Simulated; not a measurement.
The calculation's input:

```
crystal:
  lattice:
    - [5.1919589377, 0.0, 0.0]
    - [0.0, 7.3051619051, 0.0]
    - [0.0, 0.0, 5.1536052017]
  atoms:
    - { symbol: Ca, position: [0.0404730218, 0.25, 0.9915264554] }
    - { symbol: Ca, position: [0.9595269782, 0.75, 0.0084735446] }
    - { symbol: Ca, position: [0.4595269782, 0.75, 0.4915264554] }
    - { symbol: Ca, position: [0.5404730218, 0.25, 0.5084735446] }
    - { symbol: Ge, position: [0.5, 0.0, 0.0] }
    - { symbol: Ge, position: [0.5, 0.5, 0.0] }
    - { symbol: Ge, position: [0.0, 0.0, 0.5] }
    - { symbol: Ge, position: [0.0, 0.5, 0.5] }
    - { symbol: O, position: [0.4864016423, 0.25, 0.0735501797] }
    - { symbol: O, position: [0.5135983577, 0.75, 0.9264498203] }
    - { symbol: O, position: [0.0135983577, 0.75, 0.5735501797] }
    - { symbol: O, position: [0.9864016423, 0.25, 0.4264498203] }
    - { symbol: O, position: [0.2891102991, 0.0381843074, 0.7098483689] }
    - { symbol: O, position: [0.7108897009, 0.5381843074, 0.2901516311] }
    - { symbol: O, position: [0.2108897009, 0.9618156926, 0.2098483689] }
    - { symbol: O, position: [0.7891102991, 0.4618156926, 0.7901516311] }
    - { symbol: O, position: [0.7108897009, 0.9618156926, 0.2901516311] }
    - { symbol: O, position: [0.2891102991, 0.4618156926, 0.7098483689] }
    - { symbol: O, position: [0.7891102991, 0.0381843074, 0.7901516311] }
    - { symbol: O, position: [0.2108897009, 0.5381843074, 0.2098483689] }
basis:
  ecutwfc: 420
kpoints:
  mp_grid: { grid: [6, 4, 6] }
hamiltonian:
  xc: pbesol
scf:
  occupations: { method: gaussian, width: 0.02 }
output:
  forces: true
  stress: true
  eigenvalues: true
  write_density: true
  write_potential: true
  elf: true
  volumetric_format: npy
relax:
  adjacent_minimum: "off"
  f_tol: 0.01
  max_steps: 30
  cell: { stress_tol: 0.1, fix: [volume] }
```

Launched as:

```sh
dft run input.yaml --threads 4 --pin off --max-ram 10240MiB --backend cpu --events-out ev --progress --plain --runs-dir out
```

Below, planes, directions and counts refer to the conventional cell (a = 5.19 Å, b = 7.31 Å, c = 5.16 Å, α = 90.00°, β = 90.00°, γ = 90.00°).

Space group Pnma; changed on purpose from its base cell (volume × 0.94, shape and atoms relaxed); computed pressure about 13 GPa in this cell.

Method: DFT PBEsol, scalar-relativistic, plane waves, PAW.

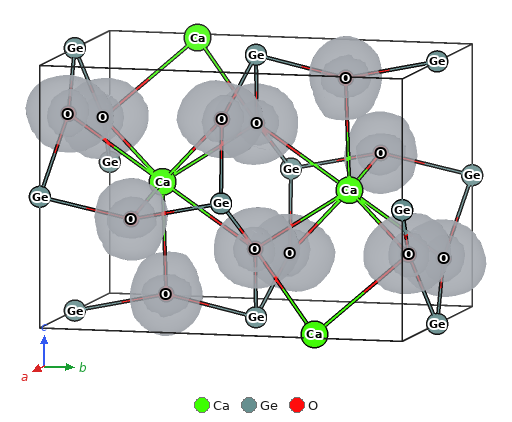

CaGeO3. Isosurface of the electron localisation function at 0.75 (grey), seen slightly off an axis. Only the valence region is drawn (cores and ρ < 0.01 e/Å³ removed). Sticks mark near contacts.

Core electrons are frozen (PAW), and the valence fields are smoothed inside the atomic spheres.

Describe the localisation domains.

The ELF exceeds this value in twelve regions wrapped around O (the valence shell of each), counted in one cell of 20 atoms. Regions shared between cells count once. Profiles from the grid: Ge–O (1.87 Å): the ELF peaks at about 0.80 in the valence shell of O, 0.6 Å from its nucleus, and is about 0.45 at the midpoint. Ca–O (2.26 Å): the ELF peaks at about 0.85 in the valence shell of O, 0.6 Å from its nucleus, and drops to about 0.10 between the two atoms (an ionic contact with no shared pair).

Metal or insulator at this level of theory?

It is gapped, with a Kohn–Sham gap of 3.0 eV at the computed k-points (the band edges may lie off the mesh, which would make the gap smaller).

Cost: the PBEsol fixed-volume relaxation behind this (20 atoms in its input) took 79 s of wall time on 4 threads of Intel Xeon Platinum 8488C (Sapphire Rapids), with a peak memory of 1.3 GiB. The host was shared, and the program was a development build.
